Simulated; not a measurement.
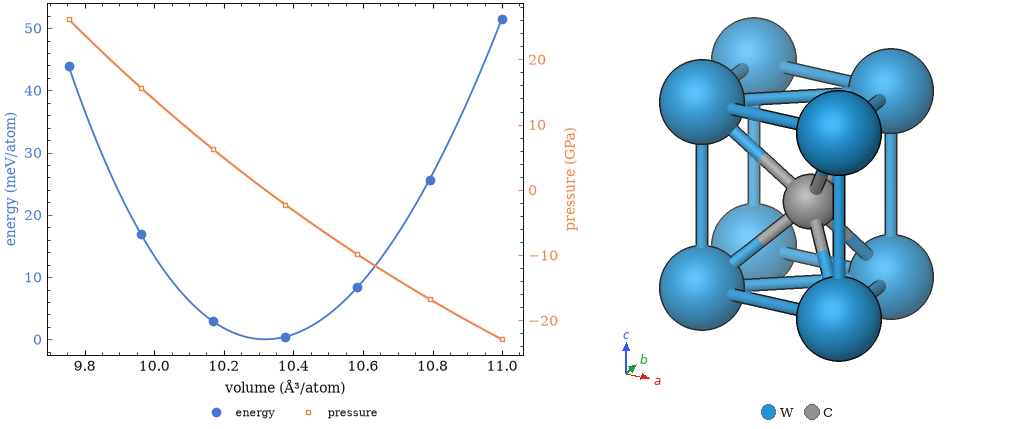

How it was computed, with an electronic-structure code: plane-wave DFT, no spin polarisation; energies at scaled volumes of the given cell, shape and fractions fixed, counted from the fit's minimum, third-order Birch-Murnaghan fit. Level: PBEsol.

- k mesh: 10×10×9
- occupations: Fermi–Dirac
- smearing width: 0.05 eV
- potentials: JTH PAW
- wave cutoff: 1290 eV
- density cutoff: 10320 eV

Cell as given: a = 2.906 Å, b = 2.907 Å, c = 2.837 Å, α = 90.00°, β = 90.00°, γ = 120.00°; 2 atoms.

Energy and pressure against volume for WC, space group P-6m2 (No. 187). The conventional cell is drawn beside the plot.

A third-order Birch–Murnaghan fit gives V0 = 10.32 Å³/atom, B0 = 412 GPa and B′ = 4.3. The energy is 43.90 meV/atom at volume 9.75 Å³/atom and 51.42 meV/atom at 11.00 Å³/atom; the lowest computed point is at volume 10.38 Å³/atom (0.40 meV/atom), in a single well. The pressure falls from 26.14 GPa at volume 9.75 Å³/atom to −22.90 GPa at 11.00 Å³/atom, and changes sign near 10.32 Å³/atom.

Limits of the calculation: the atomic fractions, and in a volume scan the shape, are frozen while scaling, which makes layered, chain and framework solids too stiff.

Cost: the PBEsol equation of state behind this (2 atoms in its input) took 45 s on 2 threads of Arm Neoverse V1. The host was shared, and the program was a development build.
